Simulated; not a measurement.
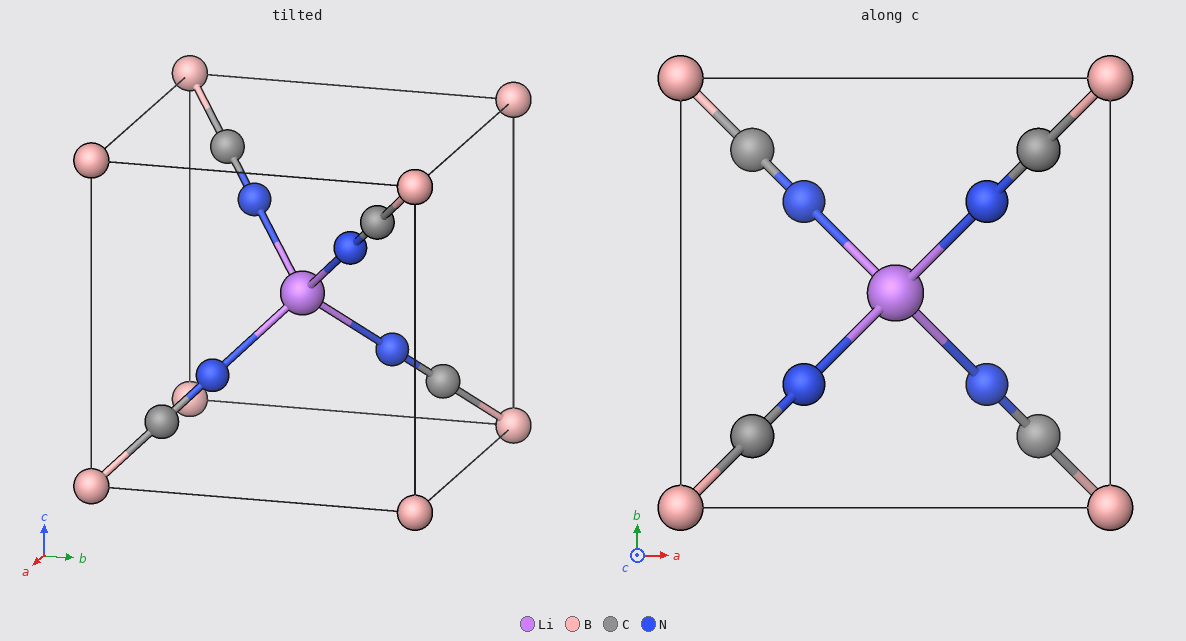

The crystal in a ball-and-stick representation, seen slightly off an axis and along the c axis. The frame is the conventional unit cell; atoms at its boundary are shown with their periodic copies. Cell: a = 5.46 Å, b = 5.46 Å, c = 5.46 Å, α = 90.00°, β = 90.00°, γ = 90.00°.

Where the cell comes from: a measured structure from the Crystallography Open Database, scaled to 98.7 % of the listed volume. No relaxation was applied. It was run through an electronic-structure code as a DFT input.

Question: Characterise what is shown.

Answer: The material is LiBC$_{4}$N$_{4}$. Symmetry: P-43m (No. 215), primitive cubic lattice. With Z = 1, the cell contains 1 Li, 1 B, 4 C, 4 N. Li bonds to four N in a tetrahedral arrangement at about 2.0 Å. Each B has four C in a tetrahedral arrangement at about 1.6 Å. The neighbours of C is one B and one N in a nearly linear arrangement (about 1.6 Å to B, 1.1 Å to N). N is linked to one Li and one C in a nearly linear arrangement (about 2.0 Å to Li, 1.1 Å to C). With all bonds counted the structure is a three-dimensional framework. Leaving out the bonds to Li, what remains is separate BC4N4 groups.

Electronic-structure method: DFT, PAW plane waves, PBE. Parameters: 420 eV cutoff, k-grid 5×5×5, Fermi-Dirac smearing of 0.1 eV, no spin polarisation.

Question: Is it conducting or gapped at this level?

Answer: An insulator at this level, with a gap of 6.61 eV on the k-mesh.

Question: State the Bader charges by element.

Answer: Li +0.89 e; B +2.03 e; C +0.59 e; N -1.32 e.

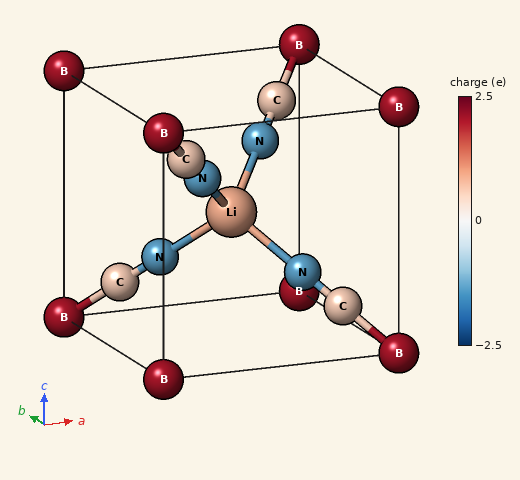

The atoms coloured by those charges. The run's cell of 10 atoms is drawn.

Question: Has the structure come to rest?

Answer: No. The largest force is 2.58 eV/Å. The pressure is 5.1 GPa, so the cell would expand.

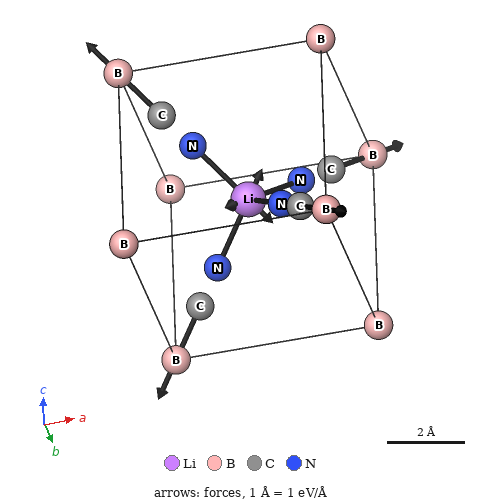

The forces as arrows. The run's cell of 10 atoms is drawn.

Cost: the run behind this (10 atoms in its input) took 1.7 min on one thread (processor not recorded). The program was a development build.
